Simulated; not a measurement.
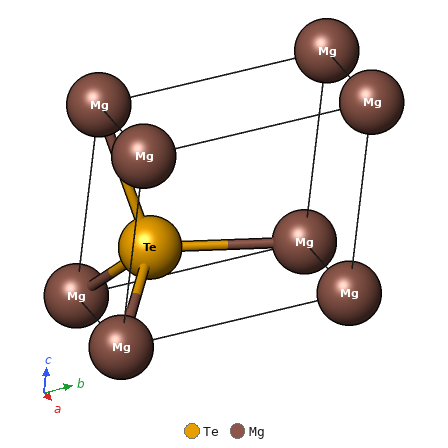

System: MgTe, space group F-43m (No. 216). The picture shows the cell.

Input file:
```
crystal:
  lattice:
    - [0.0, 3.2319988239, 3.2319988239]
    - [3.2319988239, 0.0, 3.2319988239]
    - [3.2319988239, 3.2319988239, 0.0]
  atoms:
    - { symbol: Te, position: [0.25, 0.25, 0.25] }
    - { symbol: Mg, position: [0.0, 0.0, 0.0] }
hamiltonian:
  xc: pbesol
  pseudopotentials: { kind: paw }
kpoints:
  mp_grid: { grid: [5, 5, 5] }
scf:
  occupations: { method: fixed }
output:
  forces: true
  stress: true
elastic:
  mode: relaxed_ion
  stencil: two_point
```

Run as:
```bash
dft run input.yaml --threads 2 --pin off --max-ram 5632MiB --backend cpu --events-out ev --progress --plain --runs-dir out
```

Method: plane-wave DFT, no spin polarisation; elastic constants in Voigt order on the axes of the given cell. Level: PBEsol.

- k mesh: 5×5×5
- occupations: fixed
- potentials: built-in PAW
- wave cutoff: 420 eV
- density cutoff: 1680 eV
- program settings: xc grid level 2, xc grid task forces

What does the calculation give for the Young's modulus as a function of direction in the xy, xz and yz planes?

Over all directions E runs from 20 to 43 GPa, a ratio of 2.1. E is 20 GPa along x, y and z alike, and 43 GPa along the body diagonal x + y + z. The Hill averages are K = 35 GPa and G = 12 GPa; K/G = 2.88.

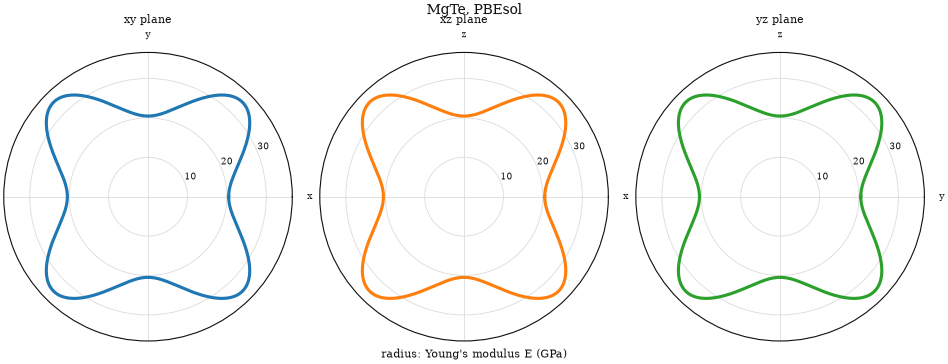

Timing: the PBEsol elastic-constant run behind this (2 atoms in its input) took 11 s of wall time on 2 threads of Arm Neoverse V2, with a peak memory of 0.35 GiB. The host was shared, and the program was a development build.
